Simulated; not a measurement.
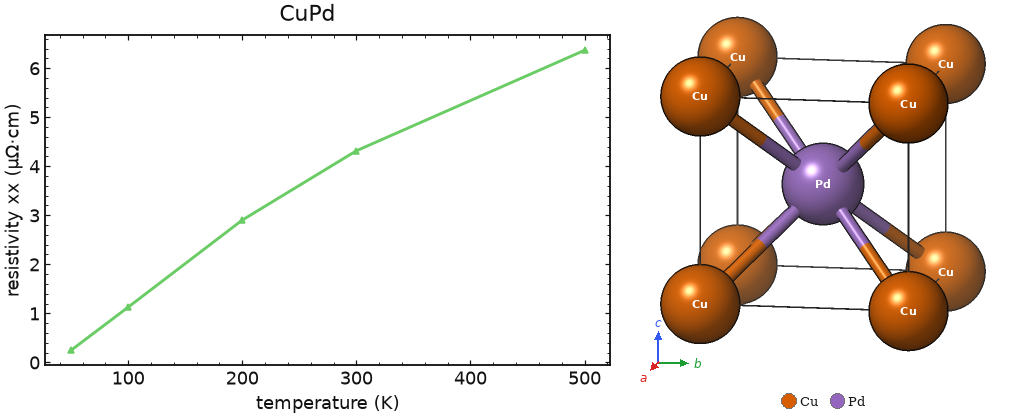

The picture above shows the resistivity xx against temperature for CuPd, space group Pm-3m (No. 221). The conventional cell is drawn beside the plot.

Cell as given: a = 2.961 Å, b = 2.961 Å, c = 2.961 Å, α = 90.00°, β = 90.00°, γ = 90.00°; 2 atoms.

How it was computed, with an electronic-structure code: plane-wave density functional theory, PAW datasets, Methfessel-Paxton smearing 0.2 eV: resistivity and Hall coefficient from the Boltzmann equation with scattering by harmonic phonons alone, displaced supercell. Level: PBEsol, no spin polarisation.

- PAW set: soft_2
- wave cutoff: 420 eV
- k mesh: 12×12×12
- supercell: (2, 2, 2)
- fine mesh: 24×24×24

The resistivity zz equals the resistivity xx.

What does the resistivity xx do across the range?

It rises from 0.248 μΩ·cm at temperature 50 K to 6.364 μΩ·cm at 500 K.

What does the calculation give for the transport lambda xx?

0.165.

What does the calculation give for the transport lambda zz?

0.165.

What does the calculation give for the plasma energy xx?

5.95 eV.

What does the calculation give for the plasma energy zz?

5.95 eV.

Limits of the calculation: not converged in the fine mesh; small supercell, couplings not converged in it.

The PBEsol phonon run behind this took 2.7 min (wall time) on 8 threads of Intel Xeon at 2.5 GHz (Skylake/Cascade Lake), with a peak memory of 2.6 GiB. Launch command: `dft run input.yaml --threads 8 --pin off --max-ram 15360MiB --backend cpu --events-out ev --progress --plain --runs-dir out`. The host was shared, and the program was a development build.
